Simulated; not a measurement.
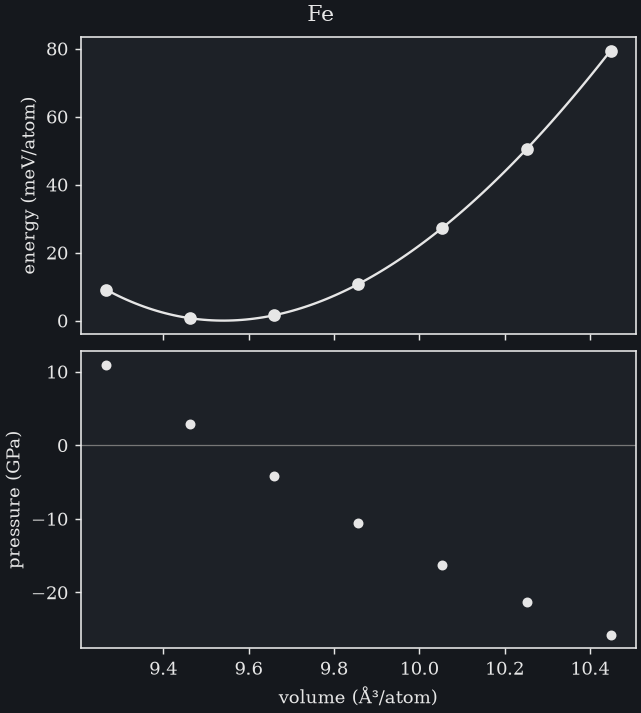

The picture above shows the energy and pressure against volume for Fe, space group P6_3/mmc (No. 194).

Starting cell:
```yaml
crystal:
  lattice:
    - [2.43416, 0.00000, 0.00000]
    - [-1.21708, 2.10804, 0.00000]
    - [0.00000, 0.00000, 3.84193]
  atoms:
    - { symbol: Fe, position: [0.66667, 0.33333, 0.75000] }
    - { symbol: Fe, position: [0.33333, 0.66667, 0.25000] }
```

Computed with an electronic-structure code: all-electron LAPW DFT, collinear spins; energies at scaled volumes of the given cell, shape and fractions fixed, counted from the fit's minimum, third-order Birch-Murnaghan fit. Level: LDA, collinear spin.

k mesh 12×12×7; occupations Fermi–Dirac; smearing width 0.05 eV; potentials all electron LAPW, scalar relativistic; program settings basis error eV/atom 0.001.

**Give the fitted equation-of-state parameters.**

A third-order Birch–Murnaghan fit gives V0 = 9.54 Å³/atom, B0 = 349 GPa and B′ = 4.6.

**Read off the course of the pressure.**

It falls from 10.93 GPa at volume 9.27 Å³/atom to −25.77 GPa at 10.45 Å³/atom, and changes sign near 9.54 Å³/atom.

Caveats: the program warns: seeded moment not kept; the atomic fractions, and in a volume scan the shape, are frozen while scaling, which makes layered, chain and framework solids too stiff.

The computed values:

| volume (Å³/atom) | energy (meV/atom) | pressure (GPa) |
| --- | --- | --- |
| 9.27 | 9.14 | 10.93 |
| 9.46 | 0.71 | 2.93 |
| 9.66 | 1.58 | −4.20 |
| 9.86 | 10.74 | −10.56 |
| 10.05 | 27.29 | −16.23 |
| 10.25 | 50.43 | −21.28 |
| 10.45 | 79.43 | −25.77 |

A run of the LDA equation of state behind this (2 atoms in its input) took 89 s (wall time) on 2 threads of Intel Xeon 6975P-C (Granite Rapids). The host was shared, and the program was a development build.
